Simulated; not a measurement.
## Geometry relaxation, with input and output: TaN (part 2 of 2)

TaN (4 atoms in the cell); DFT r2SCAN, scalar-relativistic, plane waves, PAW, no spin polarisation; cutoff 500 eV, 6×6×4 k-mesh, Gaussian smearing of 0.1 eV. The structure derives from an entry of the Crystallography Open Database.

**What the program printed, continued**
```
relax step   7: F+E_penalty+E_count = -20662.55925128 eV  Δ(F+E_penalty+E_count) = -1.360e-2 eV  max|allowed force component| = 2.914e-16 eV/Å  Δτ_max = 0.0000 Å  P = +0.581 GPa  Ω = 42.872 Å³  stress off target by 9.48e-1 GPa  SCF on the basis re-selected at this cell (its energy is not comparable with the rows above)  (5 SCF iters)
basis re-selected at this cell: Δ(F+E_penalty+E_count) = -1.360e-2 eV, ΔP = +0.394 GPa vs the last step (what re-selecting the basis moved, of the pressure what is left beyond the Pulay correction that the steps carried, after the strain that the cell walked since its last selection, with what the two solves' SCF thresholds leave and, on support functions, any second-order correction that the steps lacked; it is no measure of the basis error at this ecutwfc). The dense FFT grid was sized anew with the basis: this SCF ran on 24×24×45 points, the steps before it on 24×24×36, so part of this shift can come from that change (see relax.cell in the input reference). This SCF's stress stands 9.48e-1 GPa from its target on what of the cell is left free (relax.cell.stress_tol is 5.00e-1 GPa) and its largest allowed force component is 2.91e-16 eV/Å (relax.f_tol is 5.00e-2 eV/Å): not within both, so this SCF does not close the relaxation
Crystal: 4 atoms, lattice volume = 42.941 Å³
iter 1 solved again at ethr=5.30e-8 eV; its pass at ethr=3.10e-3 eV (dr2=1.91e-5 eV) is discarded
SCF iter   1: F=—  HF=-20662.559260 eV  |F-HF|=—  |Δ(HF+E_count)|=         —  Δρ=2.02e-4  dr2=1.65e-5  dr2_τ=1.03e-4  ethr=5.30e-8  ⟨swp⟩=2.1  Hψ=2474  notcnv=0
preconditioner: auto → Kerker (q_TF=auto, 2.649 Å⁻¹)  [metal: Δε(μ)=0.061 eV  Ē_g=11.590 eV  σ=0.100 eV  W_gap=0.32  n_scr=10 (ndim 8)  ℏωp=25.3 eV  f_vac=0.000  D(μ)=1.75/eV (n_scr^D=10)]
SCF iter   2: F=—  HF=-20662.559377 eV  |F-HF|=—  |Δ(HF+E_count)|=   1.17e-4  Δρ=1.50e-4  dr2=1.01e-5  dr2_τ=2.54e-7  ethr=4.60e-8  ⟨swp⟩=2.0  Hψ=875  notcnv=0
SCF iter   3: F=—  HF=-20662.559377 eV  |F-HF|=—  |Δ(HF+E_count)|=   6.40e-7  Δρ=1.50e-4  dr2=9.64e-6  dr2_τ=1.87e-6  ethr=2.80e-8  ⟨swp⟩=2.0  Hψ=749  notcnv=0
SCF iter   4: F=—  HF=-20662.559376 eV  |F-HF|=—  |Δ(HF+E_count)|=   1.90e-6  Δρ=5.54e-5  dr2=1.29e-6  dr2_τ=8.47e-8  ethr=2.68e-8  ⟨swp⟩=2.0  Hψ=612  notcnv=0
SCF iter   5: F=-20662.559375 eV  HF=-20662.559375 eV  |F-HF|=6.37e-9  |Δ(HF+E_count)|=   2.39e-7  Δρ=5.76e-6  dr2=1.16e-8  dr2_τ=1.21e-9  ethr=1.11e-9  ⟨swp⟩=3.1  Hψ=1919  notcnv=0
SCF 8 converged in 5 iterations: F = -20662.559375 eV  dr2 = 1.16e-8
relax step   8: F+E_penalty+E_count = -20662.55937537 eV  Δ(F+E_penalty+E_count) = -1.241e-4 eV  max|allowed force component| = 4.025e-16 eV/Å  Δτ_max = 0.0000 Å  P = +0.000 GPa  Ω = 42.941 Å³  energy of the carried Pulay correction = -3.582e-5 eV  (5 SCF iters, dr2 threshold 4.00e-7 eV, accepted)
iter 1 solved again at ethr=1.57e-8 eV; its pass at ethr=3.10e-3 eV (dr2=5.64e-6 eV) is discarded
SCF iter   1: F=—  HF=-20662.559404 eV  |F-HF|=—  |Δ(HF+E_count)|=         —  Δρ=7.53e-6  dr2=1.32e-8  dr2_τ=9.09e-9  ethr=1.57e-8  ⟨swp⟩=3.7  Hψ=4106  notcnv=0
preconditioner: auto → Kerker (q_TF=auto, 2.649 Å⁻¹)  [metal: Δε(μ)=0.062 eV  Ē_g=11.591 eV  σ=0.100 eV  W_gap=0.32  n_scr=10 (ndim 8)  ℏωp=25.3 eV  f_vac=0.000  D(μ)=1.75/eV (n_scr^D=10)]
SCF iter   2: F=—  HF=-20662.559406 eV  |F-HF|=—  |Δ(HF+E_count)|=   1.90e-6  Δρ=4.62e-6  dr2=5.87e-9  dr2_τ=5.46e-10  ethr=3.68e-11  ⟨swp⟩=2.1  Hψ=834  notcnv=0
SCF iter   3: F=-20662.559406 eV  HF=-20662.559406 eV  |F-HF|=3.64e-11  |Δ(HF+E_count)|=   3.93e-9  Δρ=1.28e-6  dr2=7.72e-10  dr2_τ=1.29e-10  ethr=1.11e-11  ⟨swp⟩=5.7  Hψ=1949  notcnv=0
SCF 9 converged in 3 iterations: F = -20662.559406 eV  dr2 = 7.72e-10
relax step   9: F+E_penalty+E_count = -20662.55940632 eV  Δ(F+E_penalty+E_count) = -3.095e-5 eV  max|allowed force component| = 4.071e-16 eV/Å  Δτ_max = 0.0000 Å  P = -0.001 GPa  Ω = 42.941 Å³  stress off target by 3.78e-2 GPa  SCF on the basis re-selected at this cell (its energy is not comparable with the rows above)  (3 SCF iters)
```

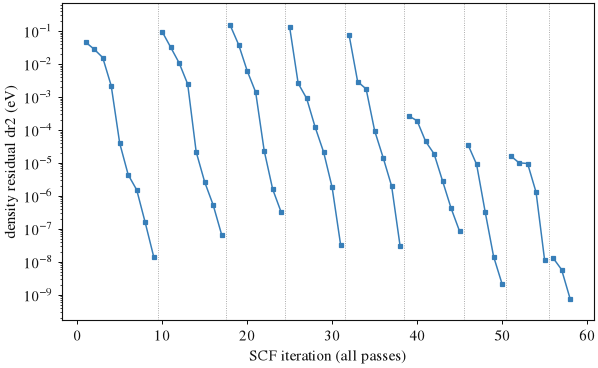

*Convergence of the self-consistent field: density residual dr2 against the SCF iteration. The dotted lines part the SCF passes of the relaxation: geometry steps, rejected trials and re-solves on a re-selected basis.*

The 9 passes take 3 to 9 iterations each, 58 in all.

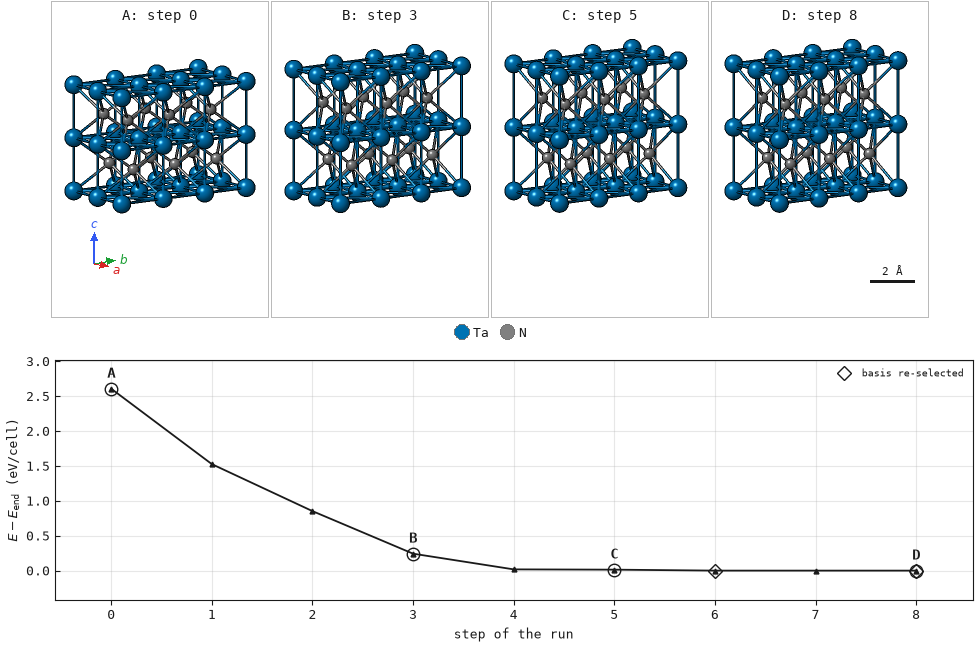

*Frames of the relaxation (ball-and-stick view of the cell of the calculation, repeated 2 × 3 × 1, seen slightly off an axis) above the curves, on which the letters mark them (the first geometry is step 0 here and step 1 in the log).*

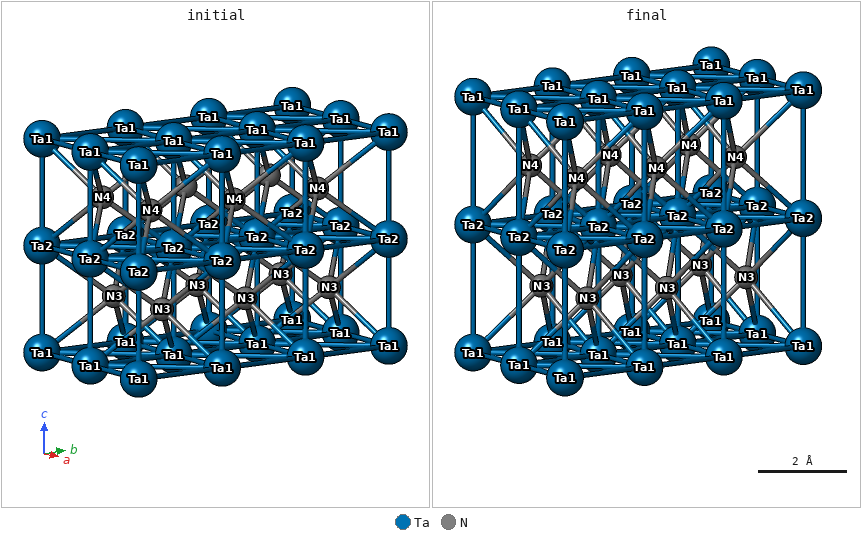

*Before (left) and after (right) the relaxation, at one scale (ball-and-stick view of the cell of the calculation, repeated 2 × 3 × 1, seen slightly off an axis).*

No atom moves by more than 0.005 Å relative to the cell. The volume changes by +8.5 %, with a = b 3.048 → 2.902 Å (−4.8 %), c 4.918 → 5.887 Å (+19.7 %). Among the contacts that change: Ta1–Ta2 2.459 → 2.943 Å, Ta1–Ta1 3.048 → 2.902 Å, Ta1–N3 2.147 → 2.230 Å. Among the angles that change: Ta1–N4–Ta2 69.9° → 82.6°, Ta1–N4–Ta1 90.5° → 81.2°, Ta1–N4–Ta2 131.6° → 135.9°. The space group stays P6_3/mmc (No. 194). The energy falls by 2.607 eV per cell of the calculation in 6 geometry steps. All forces vanish by symmetry, so only the cell relaxes. Pressure: 54.84 GPa at the start and 0.00 GPa at the end. The energy change given includes the shifts at the re-selections in mid-walk, which come without any move. A last SCF at the same geometry on a re-selected plane-wave basis shifts the energy by next to nothing (0.0 meV per cell of the calculation). (Atoms are counted from 1 in the order of the input.)

```
basis re-selected at this cell: Δ(F+E_penalty+E_count) = -3.095e-5 eV, ΔP = -0.001 GPa vs the last step (what re-selecting the basis moved, of the pressure what is left beyond the Pulay correction that the steps carried, after the strain that the cell walked since its last selection, with what the two solves' SCF thresholds leave and, on support functions, any second-order correction that the steps lacked; it is no measure of the basis error at this ecutwfc). This SCF's stress stands 3.78e-2 GPa from its target on what of the cell is left free (relax.cell.stress_tol is 5.00e-1 GPa) and its largest allowed force component is 4.07e-16 eV/Å (relax.f_tol is 5.00e-2 eV/Å): within both
SCF converged after 3 iterations
Free energy (F): -20662.559406 eV
Harris-Foulkes:  -20662.559406 eV  (|F-HF|=3.64e-11)
Internal energy: -20662.550645 eV  (E = F + TS)
E sigma→0 (E₀):  -20662.555026 eV
Entropy (-TS):   -0.008762 eV (-2.190 meV/atom)
Fermi energy:    20.167712 eV
--- Per-component energies (eV) ---
  E_band       = -130.834569
  E_kinetic    = 1003.439644
  E_local      = -1196.760465  (includes V_loc(G=0)·N_el)
  E_nonlocal   = 119.771419
  E_hartree    = 404.615406
  E_xc         = -531.338794
  E_vxc        = -617.197198  (∫ρ·V_xc dr)
  E_paw        = -17104.471586  (= ΣΔE_a)
  E_vpaw       = -281.320895  (= ΣTr[D̂ρ^β])
  E_aug_tail   = 0.000165  (compensation charges beyond the density's cutoff)
  E_vtau       = 32.001506  (kinetic-family band-sum trace: ∫τ·v_τ [+ j·A + Jᵃ·Aᵃ] dr)
  E_ewald      = -3356.234745
  E_core_change = -1.571690  (= ΣΔE_core)
  E_smearing   = -0.008762  (= −TS)
  E_closure    = -0.000000  (closes the sum)
  Σ components = -20662.559406   (vs F -20662.559406, Δ=0.00e0)
--- Forces (eV/Å), atoms counted from 1 ---
  atom   1  Ta     0.00000000    -0.00000000     0.00000000
  atom   2  Ta    -0.00000000    -0.00000000     0.00000000
  atom   3  N     -0.00000000    -0.00000000    -0.00000000
  atom   4  N     -0.00000000     0.00000000     0.00000000
  max |Σ_I F_I| component: 7.40e-17 eV/Å
--- Stress (GPa, compression-positive) ---
       -0.020245       0.000000      -0.000000
        0.000000      -0.020245       0.000000
       -0.000000       0.000000       0.037799
  P = ⅓ Tr σ = -0.0009 GPa (-0.009 kbar)
--- Band table (eV; the first three rows and the last of 21) ---
  k-point 0: bands = ["-50.0705", "-50.0292", "-16.5649", "-15.7528", "-15.4753", "-15.4753", "-15.4102", "-15.4102", "1.6349", "4.0505", "10.5785", "15.1848", "15.1848", "15.7717", "16.5623", "18.1199", "18.1199", "20.1100", "20.1100", "20.9515", "20.9515", "22.7403", "23.9674", "24.5406", "24.5406", "26.7051"]
  k-point 1: bands = ["-50.0645", "-50.0352", "-16.4527", "-15.8791", "-15.4658", "-15.4658", "-15.4198", "-15.4198", "1.9348", "3.6099", "11.2195", "14.4624", "15.4457", "15.4457", "17.2985", "17.2985", "17.7836", "20.8779", "20.8779", "21.1154", "21.1154", "21.6455", "24.4532", "24.4532", "24.6454", "26.1235"]
  k-point 2: bands = ["-50.0499", "-50.0499", "-16.1729", "-16.1729", "-15.4429", "-15.4429", "-15.4429", "-15.4429", "2.7098", "2.7098", "12.7178", "12.7178", "16.1945", "16.1945", "16.1945", "16.1945", "19.6076", "19.6076", "21.3618", "21.3618", "21.3618", "21.3618", "24.9597", "24.9597", "24.9597", "24.9597"]
  k-point 20: bands = ["-49.9425", "-49.9425", "-16.2530", "-16.2530", "-16.2336", "-16.2336", "-15.8999", "-15.8999", "3.9832", "3.9832", "12.8029", "12.8029", "14.1845", "14.1845", "14.3160", "14.3160", "19.8344", "19.8344", "23.1414", "23.1414", "23.6064", "23.6064", "24.5940", "24.5940", "29.1539", "29.1539"]
--- Relaxed structure (7 steps of the walk, 7 accepted, 2 SCFs on fresh bases) ---
  F+E_penalty+E_count = -20662.55940632 eV   max|allowed force component| = 4.071e-16 eV/Å   (the final SCF, on the basis selected at the relaxed cell)
  cell:  # Å, volume = 42.9409 Å³
    - [2.90220208660843, 0.0, 0.0]
    - [-1.451101043304215, 2.513380733919106, 0.0]
    - [0.0, 0.0, 5.88688255449267]
  atoms:
    - { symbol: Ta, position: [1.32017856107834e-34, -3.6100813290553384e-35, -3.9160836608117847e-35] }
    - { symbol: Ta, position: [7.578050680488964e-35, -1.1400256828596512e-36, 0.5] }
    - { symbol: N, position: [0.33333333333333337, 0.6666666666666667, 0.25] }
    - { symbol: N, position: [0.6666666666666665, 0.33333333333333337, 0.7500000000000001] }
```

**Trajectory as extended XYZ (Å, eV, eV/Å), 9 frames, from step=1 to step=9**
```
4
Lattice="3.0480 0.0000 0.0000 -1.5240 2.6396 0.0000 0.0000 0.0000 4.9180" Properties=species:S:1:pos:R:3:forces:R:3 step=1 energy=-20659.95272 pressure_GPa=54.84
Ta    0.0000    0.0000    0.0000    0.0000   0.0000   0.0000
Ta    0.0000    0.0000    2.4590    0.0000   0.0000   0.0000
N     0.0000    1.7598    1.2295    0.0000   0.0000   0.0000
N     1.5240    0.8799    3.6885    0.0000   0.0000   0.0000
4
Lattice="3.0711 0.0000 0.0000 -1.5356 2.6597 0.0000 0.0000 0.0000 5.1577" Properties=species:S:1:pos:R:3:forces:R:3 step=2 energy=-20661.03327 pressure_GPa=20.78
Ta    0.0000    0.0000    0.0000    0.0000   0.0000   0.0000
Ta    0.0000    0.0000    2.5788    0.0000   0.0000   0.0000
N     0.0000    1.7731    1.2894    0.0000   0.0000   0.0000
N     1.5356    0.8866    3.8682    0.0000   0.0000   0.0000
4
Lattice="3.0348 0.0000 0.0000 -1.5174 2.6282 0.0000 0.0000 0.0000 5.3973" Properties=species:S:1:pos:R:3:forces:R:3 step=3 energy=-20661.70663 pressure_GPa=7.14
Ta    0.0000    0.0000    0.0000    0.0000   0.0000   0.0000
Ta    0.0000    0.0000    2.6986    0.0000   0.0000   0.0000
N     0.0000    1.7521    1.3493    0.0000   0.0000   0.0000
N     1.5174    0.8761    4.0480    0.0000   0.0000   0.0000
4
Lattice="2.9671 0.0000 0.0000 -1.4835 2.5696 0.0000 0.0000 0.0000 5.6365" Properties=species:S:1:pos:R:3:forces:R:3 step=4 energy=-20662.31670 pressure_GPa=2.64
Ta    0.0000    0.0000    0.0000    0.0000   0.0000   0.0000
Ta    0.0000    0.0000    2.8183    0.0000   0.0000   0.0000
N     0.0000    1.7131    1.4091    0.0000   0.0000   0.0000
N     1.4835    0.8565    4.2274    0.0000   0.0000   0.0000
4
Lattice="2.8903 0.0000 0.0000 -1.4452 2.5031 0.0000 0.0000 0.0000 5.8763" Properties=species:S:1:pos:R:3:forces:R:3 step=5 energy=-20662.54158 pressure_GPa=3.11
Ta    0.0000    0.0000    0.0000    0.0000   0.0000   0.0000
Ta    0.0000    0.0000    2.9381    0.0000   0.0000   0.0000
N     0.0000    1.6687    1.4691    0.0000   0.0000   0.0000
N     1.4452    0.8344    4.4072    0.0000   0.0000   0.0000
4
Lattice="2.9013 0.0000 0.0000 -1.4506 2.5126 0.0000 0.0000 0.0000 5.8812" Properties=species:S:1:pos:R:3:forces:R:3 step=6 energy=-20662.54565 pressure_GPa=0.19
Ta    0.0000    0.0000    0.0000    0.0000   0.0000   0.0000
Ta    0.0000    0.0000    2.9406    0.0000   0.0000   0.0000
N     0.0000    1.6751    1.4703    0.0000   0.0000   0.0000
N     1.4506    0.8375    4.4109    0.0000   0.0000   0.0000
4
Lattice="2.9013 0.0000 0.0000 -1.4506 2.5126 0.0000 0.0000 0.0000 5.8812" Properties=species:S:1:pos:R:3:forces:R:3 step=7 energy=-20662.55925 pressure_GPa=0.58
Ta    0.0000    0.0000    0.0000    0.0000   0.0000   0.0000
Ta    0.0000    0.0000    2.9406    0.0000   0.0000   0.0000
N     0.0000    1.6751    1.4703    0.0000   0.0000   0.0000
N     1.4506    0.8375    4.4109    0.0000   0.0000   0.0000
4
Lattice="2.9022 0.0000 0.0000 -1.4511 2.5134 0.0000 0.0000 0.0000 5.8869" Properties=species:S:1:pos:R:3:forces:R:3 step=8 energy=-20662.55938 pressure_GPa=0.00
Ta    0.0000    0.0000    0.0000    0.0000   0.0000   0.0000
Ta    0.0000    0.0000    2.9434    0.0000   0.0000   0.0000
N     0.0000    1.6756    1.4717    0.0000   0.0000   0.0000
N     1.4511    0.8378    4.4152    0.0000   0.0000   0.0000
4
Lattice="2.9022 0.0000 0.0000 -1.4511 2.5134 0.0000 0.0000 0.0000 5.8869" Properties=species:S:1:pos:R:3:forces:R:3 step=9 energy=-20662.55941 pressure_GPa=-0.00
Ta    0.0000    0.0000    0.0000    0.0000   0.0000   0.0000
Ta    0.0000    0.0000    2.9434    0.0000   0.0000   0.0000
N     0.0000    1.6756    1.4717    0.0000   0.0000   0.0000
N     1.4511    0.8378    4.4152    0.0000   0.0000   0.0000
```

This output came from the following input.

**The input**
```yaml
crystal:
  lattice:
    - [3.0480019786, 0.0, 0.0]
    - [-1.5240009893, 2.6396471442, 0.0]
    - [0.0, 0.0, 4.918]
  atoms:
    - { symbol: Ta, position: [0.0, 0.0, 0.0] }
    - { symbol: Ta, position: [0.0, 0.0, 0.5] }
    - { symbol: "N", position: [0.3333333333, 0.6666666667, 0.25] }
    - { symbol: "N", position: [0.6666666667, 0.3333333333, 0.75] }
basis:
  ecutwfc: 500
kpoints:
  mp_grid: { grid: [6, 6, 4] }
hamiltonian:
  xc: r2scan
scf:
  occupations: { method: gaussian, width: 0.1 }
output:
  forces: true
  stress: true
  eigenvalues: true
relax:
  adjacent_minimum: "off"
  f_tol: 0.05
  max_steps: 80
  cell: { stress_tol: 0.5 }
```

Run as:
```bash
dft run input.yaml --threads 4 --pin off --max-ram 10240MiB --backend cpu --events-out ev --progress --plain --runs-dir out
```

**Key numbers**

```tsv
quantity	value
outcome	converged
space group (tolerance 0.01 Å)	P6₃/mmc (194)
electrons treated	36
free energy	−20662.5594 eV
Fermi energy	20.168 eV
gap on the k-point mesh	none (metallic)
pressure	0.00 GPa
final volume	42.94 Å³
largest force (length of the vector) at the end	under 0.001 eV/Å
final cell	a = 2.902 Å, b = 2.902 Å, c = 5.887 Å, α = 90.00°, β = 90.00°, γ = 120.00°
hardware	4 threads of AMD EPYC (Zen 3), 32 GiB of memory available, shared host
wall time	16 s (CPU time 54 s)
peak memory	0.5 GiB
```

**Remarks**

Spin–orbit coupling is left out, which matters for Ta.
